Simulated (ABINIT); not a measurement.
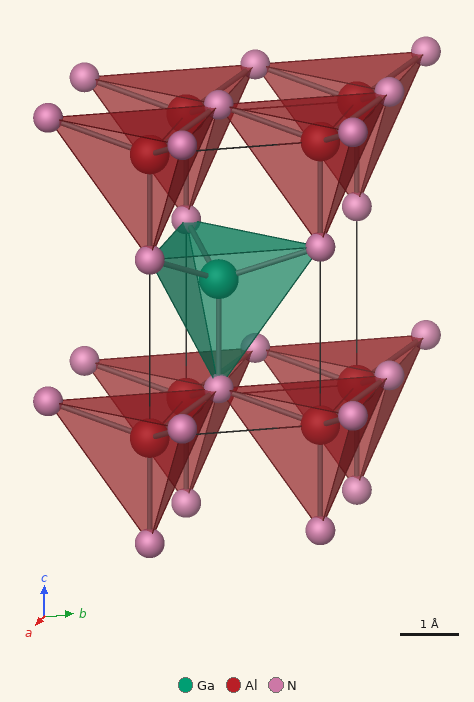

**Figure 1.** The structure as given in the input (polyhedral view of the cell of the calculation, seen slightly off an axis; polyhedra are completed across the faces of the cell). An atom can appear more than once, as a periodic image.

**Run report: AlGaN$_{2}$, geometry relaxation (part 1 of 4)**

The run: geometry relaxation of AlGaN$_{2}$ (4 atoms in the cell). Method and program: Kohn-Sham DFT of a periodic cell, PBEsol, JTH PAW PBE v2.0, no spin polarisation (ABINIT 10.8.3).

The structure derives from a Materials Project entry.

The program's output:
```
.Version 10.8.3 of ABINIT
 Symmetries : space group P3 m 1 (#156); Bravais hP (primitive hexag.)
================================================================================
 Values of the parameters that define the memory need of the present run
     intxc =       0    ionmov =       2      iscf =      17    lmnmax =      18
     lnmax =       6     mgfft =      48  mpssoang =       3    mqgrid =    3245
     natom =       4  nloc_mem =       2    nspden =       1   nspinor =       1
    nsppol =       1      nsym =       6    n1xccc =       1    ntypat =       3
    occopt =       3   xclevel =       2
       mpw =        2382          nfft =       43200          nkpt =          35
 PAW method is used; the additional fine FFT grid is defined by:
   mgfftf=        72    nfftf =    145800
================================================================================
================================================================================

--------------------------------------------------------------------------------
------------- Echo of variables that govern the present computation ------------
--------------------------------------------------------------------------------
 -outvars: echo values of preprocessed input variables --------
            acell      5.9437227819E+00  5.9437227817E+00  9.6317332360E+00 Bohr
              amu      6.97230000E+01  2.69815390E+01  1.40067400E+01
          chkprim           0
      chksymtnons           0
          dilatmx      1.08000000E+00
             ecut      2.60000000E+01 Hartree
           ecutsm      5.00000000E-01 Hartree
           enunit           2
           ionmov           2
              ixc     -116133
         kptrlatt        8    0    0      0    8    0      0    0    4
          kptrlen      3.85269329E+01
            natom           4
            nband          17
            ngfft          30      30      48
          ngfftdg          45      45      72
             nkpt          35
            nstep         100
             nsym           6
            ntime          60
           ntypat           3
           occopt           3
          optcell           2
        pawecutdg      4.80000000E+01 Hartree
         pawxcdev           0
           prtden           0
        prtebands           0
           prteig           0
            prtwf           0
            rprim      1.0000000000E+00  0.0000000000E+00  0.0000000000E+00
                      -5.0000000000E-01  8.6602540380E-01  0.0000000000E+00
                       0.0000000000E+00  0.0000000000E+00  1.0000000000E+00
          spgroup         156
           tolsym      1.00000000E-06
           tolvrs      1.00000000E-09
           tsmear      1.83746611E-03 Hartree
            typat      1  2  3  3
           useylm           1
           xangst      1.5726413212E+00  9.0796488991E-01  2.5340441119E+00
                       1.5726414511E-10 -9.0796496512E-11  5.0931412405E+00
                       1.5726414511E-10 -9.0796496512E-11  3.2016565573E+00
                       1.5726413212E+00  9.0796488991E-01  5.6985127132E-01
            xcart      2.9718613913E+00  1.7158049739E+00  4.7886493625E+00
                       2.9718616368E-10 -1.7158051160E-10  9.6246420650E+00
                       2.9718616368E-10 -1.7158051160E-10  6.0502540424E+00
                       2.9718613913E+00  1.7158049739E+00  1.0768628353E+00
             xred      6.6666666670E-01  3.3333333330E-01  4.9717421000E-01
                       3.3333336091E-11 -3.3333336091E-11  9.9926377000E-01
                       3.3333336091E-11 -3.3333336091E-11  6.2815839000E-01
                       6.6666666670E-01  3.3333333330E-01  1.1180364000E-01
            znucl       31.00000   13.00000    7.00000

================================================================================

 chkinp: Checking input parameters for consistency.

================================================================================
== DATASET  1 ==================================================================

--- !DatasetInfo
iteration_state: {dtset: 1, }
dimensions: {natom: 4, nkpt: 35, mband: 17, nsppol: 1, nspinor: 1, nspden: 1, mpw: 2382, }
cutoff_energies: {ecut:  26.0, pawecutdg:  48.0, }
electrons: {nelect:   2.60000000E+01, charge:   0.00000000E+00, occopt:   3.00000000E+00, tsmear:   1.83746611E-03, }
meta: {optdriver: 0, ionmov: 2, optcell: 2, iscf: 17, paral_kgb: 0, }
...

 Real(R)+Recip(G) space primitive vectors, cartesian coordinates (Bohr,Bohr^-1):
 R(1)=  5.9437228  0.0000000  0.0000000  G(1)=  0.1682447  0.0971361  0.0000000
 R(2)= -2.9718614  5.1474149  0.0000000  G(2)=  0.0000000  0.1942723  0.0000000
 R(3)=  0.0000000  0.0000000  9.6317332  G(3)=  0.0000000  0.0000000  0.1038235
 Unit cell volume ucvol=  2.9468102E+02 bohr^3
 Angles (23,13,12)=  9.00000000E+01  9.00000000E+01  1.20000000E+02 degrees

 Coarse grid specifications (used for wave-functions):

 getcut: wavevector=  0.0000  0.0000  0.0000  ngfft=  30  30  48
         ecut(hartree)=     30.326   => boxcut(ratio)=   2.01030

 Fine grid specifications (used for densities):

 getcut: wavevector=  0.0000  0.0000  0.0000  ngfft=  45  45  72
         ecut(hartree)=     55.987   => boxcut(ratio)=   2.19778

--- Pseudopotential description ------------------------------------------------
- pspini: atom type   1  psp file is ./Ga.GGA_PBE-JTH.xml
 Pseudopotential format is: paw10
 basis_size (lnmax)=  6 (lmn_size= 18), orbitals=   0   0   1   1   2   2
 Spheres core radius: rc_sph= 2.10359248
 Shapefunction is BESSEL type: shapef(r,l)=aa(1,l)*jl(q(1,l)*r)+aa(2,l)*jl(q(2,l)*r)
 Radius for shape functions =  1.80829011
 Compensation charge density is not taken into account in XC energy/potential

- pspini: atom type   2  psp file is ./Al.GGA_PBE-JTH.xml
 Pseudopotential format is: paw10
 basis_size (lnmax)=  4 (lmn_size=  8), orbitals=   0   0   1   1
 Spheres core radius: rc_sph= 1.90363307
 Shapefunction is SIN type: shapef(r)=[sin(pi*r/rshp)/(pi*r/rshp)]**2
 Radius for shape functions =  1.60786206
 Compensation charge density is not taken into account in XC energy/potential

- pspini: atom type   3  psp file is ./N.GGA_PBE-JTH.xml
 Pseudopotential format is: paw10
 basis_size (lnmax)=  4 (lmn_size=  8), orbitals=   0   0   1   1
 Spheres core radius: rc_sph= 1.20497474
 Shapefunction is SIN type: shapef(r)=[sin(pi*r/rshp)/(pi*r/rshp)]**2
 Radius for shape functions =  1.00243812
 Compensation charge density is not taken into account in XC energy/potential

   6.79965045E+02                                ecore*ucvol(ha*bohr**3)
--------------------------------------------------------------------------------

================================================================================

=== [ionmov= 2] Broyden-Fletcher-Goldfarb-Shanno method (forces)
================================================================================

--- Iteration: ( 1/60) Internal Cycle: (1/1)
--------------------------------------------------------------------------------

---SELF-CONSISTENT-FIELD CONVERGENCE--------------------------------------------

--- !BeginCycle
iteration_state: {dtset: 1, itime: 1, icycle: 1, }
solver: {iscf: 17, nstep: 100, nline: 4, wfoptalg: 10, }
tolerances: {tolvrs: 1.00E-09, }
...

     iter   Etot(hartree)      deltaE(h)  residm     nres2
 ETOT  1  -101.12522043412    -1.011E+02 6.691E-01 7.093E+01
 ETOT  2  -101.30575267800    -1.805E-01 3.124E-02 1.684E+01
 ETOT  3  -101.29329319597     1.246E-02 4.734E-03 1.502E+00
 ETOT  4  -101.29288521678     4.080E-04 1.517E-03 2.621E-02
 ETOT  5  -101.29296040065    -7.518E-05 4.511E-04 9.503E-03
 ETOT  6  -101.29298220267    -2.180E-05 2.072E-04 1.566E-03
 ETOT  7  -101.29299306077    -1.086E-05 6.707E-05 1.256E-03
 ETOT  8  -101.29299165785     1.403E-06 4.367E-05 1.147E-04
 ETOT  9  -101.29299168077    -2.292E-08 1.444E-05 3.497E-05
 ETOT 10  -101.29299160927     7.150E-08 1.017E-05 2.514E-06
 ETOT 11  -101.29299161246    -3.190E-09 8.931E-06 6.580E-07
 ETOT 12  -101.29299161375    -1.292E-09 4.235E-06 2.826E-07
 ETOT 13  -101.29299161313     6.227E-10 5.492E-06 3.872E-08
 ETOT 14  -101.29299161311     2.197E-11 2.617E-06 6.503E-09
 ETOT 15  -101.29299161309     2.032E-11 3.347E-06 4.081E-09
 ETOT 16  -101.29299161309    -7.248E-13 1.604E-06 1.078E-10

 At SCF step   16       nres2   =  1.08E-10 < tolvrs=  1.00E-09 =>converged.

 Cartesian components of stress tensor (hartree/bohr^3)
  sigma(1 1)= -3.78598508E-05  sigma(3 2)=  0.00000000E+00
  sigma(2 2)= -3.78598506E-05  sigma(3 1)=  0.00000000E+00
  sigma(3 3)= -3.95439422E-05  sigma(2 1)= -1.51387024E-13

--- !ResultsGS
iteration_state: {dtset: 1, itime: 1, icycle: 1, }
comment   : Summary of ground state results
lattice_vectors:
- [  5.9437228,   0.0000000,   0.0000000, ]
- [ -2.9718614,   5.1474149,   0.0000000, ]
- [  0.0000000,   0.0000000,   9.6317332, ]
lattice_lengths: [   5.94372,    5.94372,    9.63173, ]
lattice_angles: [ 90.000,  90.000, 120.000, ] # degrees, (23, 13, 12)
lattice_volume:   2.9468102E+02
convergence: {deltae: -7.248E-13, res2:  1.078E-10, residm:  1.604E-06, diffor: null, }
etotal    :  -1.01292992E+02
entropy   :   0.00000000E+00
fermie    :   2.90958935E-01
cartesian_stress_tensor: # hartree/bohr^3
- [ -3.78598508E-05,  -1.51387024E-13,   0.00000000E+00, ]
- [ -1.51387024E-13,  -3.78598506E-05,   0.00000000E+00, ]
- [  0.00000000E+00,   0.00000000E+00,  -3.95439422E-05, ]
pressure_GPa:   1.1304E+00
xred      :
- [  6.6667E-01,   3.3333E-01,   4.9717E-01, Ga]
- [  3.3333E-11,  -3.3333E-11,   9.9926E-01, Al]
- [  3.3333E-11,  -3.3333E-11,   6.2816E-01,  N]
- [  6.6667E-01,   3.3333E-01,   1.1180E-01,  N]
cartesian_forces: # hartree/bohr
- [  6.62546654E-28,  -9.38321943E-28,  -2.99507683E-04, ]
- [ -8.49418787E-29,   3.56366173E-28,   1.01919606E-03, ]
- [ -6.96523405E-28,   5.78686355E-28,  -2.85967207E-03, ]
- [  1.18918630E-28,   3.26941443E-30,   2.13998369E-03, ]
force_length_stats: {min:   2.99507683E-04, max:   2.85967207E-03, mean:   1.57958987E-03, }
...

 Integrated electronic density in atomic spheres:
 ------------------------------------------------
 Atom  Sphere_radius  Integrated_density
    1        2.10359         11.20605331
    2        1.90363          0.88540650
    3        1.20497          2.58656561
    4        1.20497          2.58674227

---OUTPUT-----------------------------------------------------------------------

 Cartesian coordinates (xcart) [bohr]
  2.97186139128052E+00  1.71580497386075E+00  4.78864936253904E+00
  2.97186163680958E-10 -1.71580511599867E-10  9.62464206503966E+00
  2.97186163680958E-10 -1.71580511599867E-10  6.05025404243525E+00
  2.97186139128052E+00  1.71580497386075E+00  1.07686283529378E+00
 Reduced coordinates (xred)
  6.66666666700000E-01  3.33333333300000E-01  4.97174210000000E-01
  3.33333360913457E-11 -3.33333360913457E-11  9.99263770000000E-01
  3.33333360913457E-11 -3.33333360913457E-11  6.28158390000000E-01
  6.66666666700000E-01  3.33333333300000E-01  1.11803640000000E-01
 Cartesian forces (fcart) [Ha/bohr]; max,rms= 2.85967E-03 1.07571E-03 (free atoms)
  6.62546653564562E-28 -9.38321942605663E-28 -2.99507682576337E-04
 -8.49418786621233E-29  3.56366173320864E-28  1.01919605600059E-03
 -6.96523405029411E-28  5.78686354852988E-28 -2.85967206638584E-03
  1.18918630126973E-28  3.26941443181096E-30  2.13998369296159E-03
 Gradient of E wrt nuclear positions in reduced coordinates (gred)
 -3.93799363886329E-27  6.79892918846483E-27  2.88477810070785E-03
  5.04870979341448E-28 -2.08680004794465E-27 -9.81662452658102E-03
  4.13994203059987E-27 -5.04870979341448E-27  2.75435984858693E-02
 -7.06819371078027E-28  3.36580652894299E-28 -2.06117520599961E-02
 Scale of Primitive Cell (acell) [bohr]
  5.94372278190000E+00  5.94372278170000E+00  9.63173323600000E+00
 Real space primitive translations (rprimd) [bohr]
  5.94372278190000E+00  0.00000000000000E+00  0.00000000000000E+00
 -2.97186139085000E+00  5.14741492209700E+00  0.00000000000000E+00
  0.00000000000000E+00  0.00000000000000E+00  9.63173323600000E+00
 Unitary Cell Volume (ucvol) [Bohr^3]=  2.94681022709162E+02
 Angles (23,13,12)= [degrees]
  9.00000000000000E+01  9.00000000000000E+01  1.19999999999554E+02
 Lengths [Bohr]
  5.94372278190000E+00  5.94372278178010E+00  9.63173323600000E+00
 Stress tensor in cartesian coordinates (strten) [Ha/bohr^3]
 -3.78598508232368E-05 -1.51387024088947E-13  0.00000000000000E+00
 -1.51387024088947E-13 -3.78598505788594E-05  0.00000000000000E+00
  0.00000000000000E+00  0.00000000000000E+00 -3.95439422052717E-05
 Total energy (etotal) [Ha]= -1.01292991613089E+02

--- Iteration: ( 2/60) Internal Cycle: (1/1)
--------------------------------------------------------------------------------

---SELF-CONSISTENT-FIELD CONVERGENCE--------------------------------------------

--- !BeginCycle
iteration_state: {dtset: 1, itime: 2, icycle: 1, }
solver: {iscf: 17, nstep: 100, nline: 4, wfoptalg: 10, }
tolerances: {tolvrs: 1.00E-09, }
...

     iter   Etot(hartree)      deltaE(h)  residm     nres2
 ETOT  1  -101.29331659242    -1.013E+02 1.934E-05 9.750E-02
 ETOT  2  -101.29307891980     2.377E-04 2.962E-06 1.459E-02
 ETOT  3  -101.29304272899     3.619E-05 2.607E-06 2.081E-03
 ETOT  4  -101.29303235010     1.038E-05 9.382E-06 4.366E-04
 ETOT  5  -101.29303089654     1.454E-06 1.462E-06 1.050E-04
 ETOT  6  -101.29303067561     2.209E-07 8.720E-07 2.613E-05
 ETOT  7  -101.29303065468     2.092E-08 2.404E-07 8.492E-06
 ETOT  8  -101.29303062229     3.240E-08 4.473E-07 1.496E-06
 ETOT  9  -101.29303061288     9.410E-09 1.329E-07 6.339E-07
 ETOT 10  -101.29303061543    -2.553E-09 2.391E-07 2.787E-07
 ETOT 11  -101.29303061519     2.396E-10 7.663E-08 8.384E-08
 ETOT 12  -101.29303061508     1.110E-10 1.451E-07 7.580E-09
 ETOT 13  -101.29303061507     1.528E-11 4.510E-08 1.379E-09
 ETOT 14  -101.29303061506     2.601E-12 8.766E-08 1.344E-10

 At SCF step   14       nres2   =  1.34E-10 < tolvrs=  1.00E-09 =>converged.

 Cartesian components of stress tensor (hartree/bohr^3)
  sigma(1 1)= -1.53692362E-05  sigma(3 2)=  0.00000000E+00
  sigma(2 2)= -1.53692359E-05  sigma(3 1)=  0.00000000E+00
  sigma(3 3)= -1.47471058E-05  sigma(2 1)= -1.50774768E-13

--- !ResultsGS
iteration_state: {dtset: 1, itime: 2, icycle: 1, }
comment   : Summary of ground state results
lattice_vectors:
- [  5.9504736,   0.0000000,   0.0000000, ]
- [ -2.9752368,   5.1532613,   0.0000000, ]
- [  0.0000000,   0.0000000,   9.6431595, ]
lattice_lengths: [   5.95047,    5.95047,    9.64316, ]
lattice_angles: [ 90.000,  90.000, 120.000, ] # degrees, (23, 13, 12)
lattice_volume:   2.9570118E+02
convergence: {deltae:  2.601E-12, res2:  1.344E-10, residm:  8.766E-08, diffor: null, }
etotal    :  -1.01293031E+02
entropy   :   0.00000000E+00
fermie    :   2.89375434E-01
cartesian_stress_tensor: # hartree/bohr^3
- [ -1.53692362E-05,  -1.50774768E-13,   0.00000000E+00, ]
- [ -1.50774768E-13,  -1.53692359E-05,   0.00000000E+00, ]
- [  0.00000000E+00,   0.00000000E+00,  -1.47471058E-05, ]
pressure_GPa:   4.4608E-01
xred      :
- [  6.6667E-01,   3.3333E-01,   4.9714E-01, Ga]
- [  3.3333E-11,  -3.3333E-11,   9.9937E-01, Al]
- [  3.3333E-11,  -3.3333E-11,   6.2786E-01,  N]
- [  6.6667E-01,   3.3333E-01,   1.1203E-01,  N]
cartesian_forces: # hartree/bohr
- [  1.58378288E-28,   1.24096800E-27,  -1.46059892E-04, ]
- [  4.29883925E-28,  -2.74319242E-28,   5.77475016E-04, ]
- [ -2.03629228E-28,  -1.47609878E-27,  -2.05868215E-03, ]
- [ -3.84632986E-28,   5.09450021E-28,   1.62726702E-03, ]
force_length_stats: {min:   1.46059892E-04, max:   2.05868215E-03, mean:   1.10237102E-03, }
...

 Integrated electronic density in atomic spheres:
 ------------------------------------------------
 Atom  Sphere_radius  Integrated_density
    1        2.10359         11.20588066
    2        1.90363          0.88355798
    3        1.20497          2.57149588
    4        1.20497          2.58523515

---OUTPUT-----------------------------------------------------------------------
```

A run of the PBEsol cell relaxation behind this (4 atoms in its input) took 3.7 min of wall time on one thread of Intel Xeon 6975P-C (Granite Rapids). The command was `abinit run.abi > log 2>&1`. The host was shared, so the time is rough.
